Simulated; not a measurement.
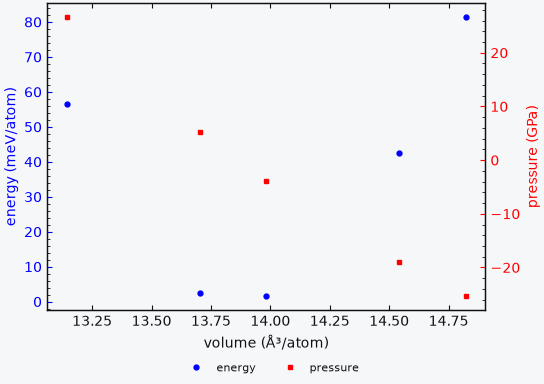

The figure shows the energy and pressure against volume for Os, space group P6_3/mmc (No. 194).

Structure:
```yaml
crystal:
  lattice:
    - [2.73410, 0.00000, 0.00000]
    - [-1.36705, 2.36780, 0.00000]
    - [0.00000, 0.00000, 4.31970]
  atoms:
    - { symbol: Os, position: [0.66667, 0.33333, 0.75000] }
    - { symbol: Os, position: [0.33333, 0.66667, 0.25000] }
```

Computed with an electronic-structure code: plane-wave DFT, no spin polarisation; energies at scaled volumes of the given cell, shape and fractions fixed, counted from the fit's minimum, third-order Birch-Murnaghan fit. Level: HSE03.

- k mesh: 6×6×3
- occupations: Fermi–Dirac
- smearing width: 0.05 eV
- potentials: built-in PAW
- wave cutoff: 420 eV
- density cutoff: 1680 eV

The points at volume 13.42 Å³/atom and 14.26 Å³/atom are left out of the plot. What values does the calculation give there?

| volume (Å³/atom) | energy (meV/atom) | pressure (GPa) |
| --- | --- | --- |
| 13.42 | 20.10 | 15.27 |
| 14.26 | 15.40 | −11.89 |

Caveats: coarse k mesh; the atomic fractions, and in a volume scan the shape, are frozen while scaling, which makes layered, chain and framework solids too stiff.

The HSE03 equation of state behind this (2 atoms in its input) took 59 s on 2 threads of Arm Neoverse V1. The host was shared, and the program was a development build.
